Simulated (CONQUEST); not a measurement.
# Energy of Na₂S along an even scaling of the cell

System: Na₂S (Fm-3m, 6 atoms in the cell).
Method: Kohn-Sham DFT of a periodic cell, PBEsol, PseudoDojo NC PBEsol, no spin polarisation (CONQUEST 1.3).

The 7 runs differ only in the geometry, by an even scaling of the cell at fixed fractional positions. The structure derives from an entry of the Crystallography Open Database.

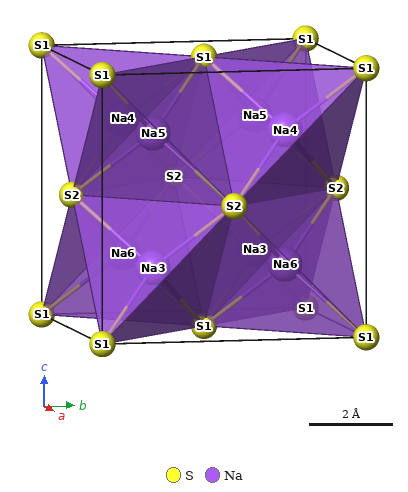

Figure 1. The structure of run 4 (polyhedral view of the cell 2 times as large as that of the calculation, set on its symmetry axes, seen slightly off an axis; polyhedra are completed across the faces of the cell; atoms are numbered from 1 in the order of the input).

## Input of run 4
```
IO.Title Na2S
IO.Coordinates coords.dat
IO.FractionalAtomicCoords T
IO.Iprint 2
IO.Iprint_init 1
General.NumberOfSpecies 2
General.PseudopotentialType hamann
AtomMove.TypeOfRun static
AtomMove.FullStress T
Grid.PointsAlongX 48
Grid.PointsAlongY 48
Grid.PointsAlongZ 64
DM.SolutionMethod diagon
Diag.MPMesh T
Diag.GammaCentred T
Diag.MPMeshX 6
Diag.MPMeshY 6
Diag.MPMeshZ 4
Diag.kT 0.00183747
minE.SCTolerance 1e-6
SC.MaxIters 100
IO.AtomChargeOutput T
%block ChemicalSpeciesLabel
1 32.070 S
2 22.990 Na
%endblock
```

Command:
```bash
OMP_NUM_THREADS=1 Conquest
```

Lattice vectors (Å) and fractional positions of run 4:
```
   4.629428    0.000000    0.000000
   0.000000    4.629428    0.000000
   0.000000    0.000000    6.547000
S   0.000000  0.000000  0.000000
S   0.500000  0.500000  0.500000
Na  0.000000  0.500000  0.250000
Na  0.500000  0.000000  0.750000
Na  0.000000  0.500000  0.750000
Na  0.500000  0.000000  0.250000
```

Run 3 has the same physical settings and fractional positions; its lattice vectors (Å) are:
```
   4.598357    0.000000    0.000000
   0.000000    4.598357    0.000000
   0.000000    0.000000    6.503059
```

## Results, with one run withheld

| run | volume per atom (Å³) | free energy per atom, from the lowest run given (meV) | pressure (GPa) | gap on the mesh (eV) |
| --- | --- | --- | --- | --- |
| 1 | 21.982 | 5.04 | 1.68 | 2.55 |
| 2 | 22.450 | 1.32 | 0.93 | 2.47 |
| 3 | 22.918 | ? | ? | ? |
| 4 | 23.385 | 0.00 | −0.43 | 2.33 |
| 5 | 23.853 | 1.99 | −0.91 | 2.26 |
| 6 | 24.321 | 5.50 | −1.48 | 2.19 |
| 7 | 24.789 | 10.38 | −1.88 | 2.13 |

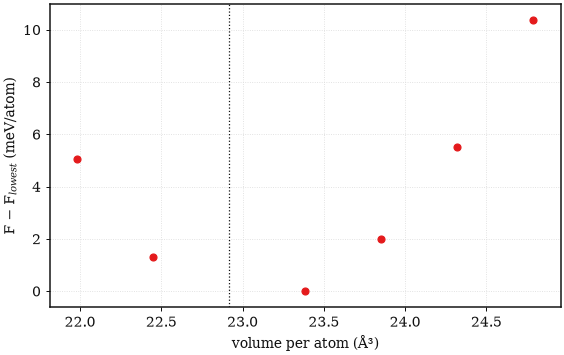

Figure 2. Free energy per atom of the runs given; the dotted line marks run 3.

What should run 3 give?

A cubic polynomial in V^(−2/3) (the Birch–Murnaghan form), fitted to the 6 runs given, misses them by under 0.01 meV per atom. With x = V^(−2/3) − 0.12213 Å⁻², it reads F = 0.1208 − 817.14 x + 3.2614e+05 x² + 5.0958e+05 x³ (meV per atom). At run 3 it gives −0.29 meV per atom, and the run itself gives −0.28. The slope of the fit gives a pressure −dF/dV of 0.21 GPa there, and the run prints 0.25 GPa. The fit has its minimum at 23.075 Å³ per atom, where V d²F/dV² gives 30.8 GPa: the bulk modulus at this level, since symmetry fixes the shape and the positions. The gap on the mesh goes, without turning, from 2.55 eV in run 1 to 2.13 eV in run 7; run 3 has 2.40 eV. These are gaps of this functional on this mesh, which can miss the band edges; they aren't the measured gap.

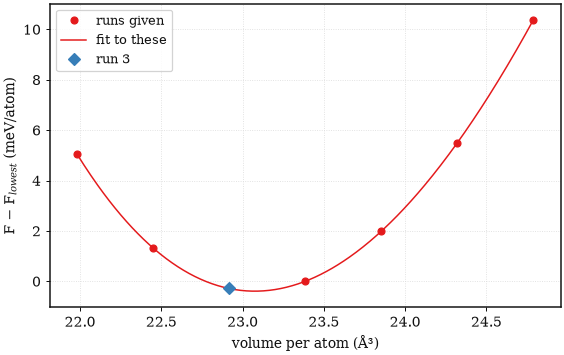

Figure 3. The fit and the withheld run.

## Some lines of the output (run 3)
```
[...]
      Using Fermi-Dirac smearing
          DFT Total Energy                 :      -204.691756491495909 Ha
          DFT Total Energy                 :      -204.748125987816877 Ha
          DFT Total Energy                 :      -204.750603064476593 Ha
          DFT Total Energy                 :      -204.750664949570250 Ha
          DFT Total Energy                 :      -204.750666968928670 Ha
          DFT Total Energy                 :      -204.750666984710506 Ha
      |* DFT total energy        =      -204.750666984710506 Ha
    force: Average pressure:      0.24584180 GPa
```

Notes: With a small basis of atomic orbitals these values can differ much from converged plane-wave results.

Timing: 7 timed runs behind this (PBEsol equation of state) took 45 to 50 s of wall time each (median 47 s), on one thread of AMD EPYC 9R45 (Zen 5). The hosts were shared with other jobs, which can slow a run.
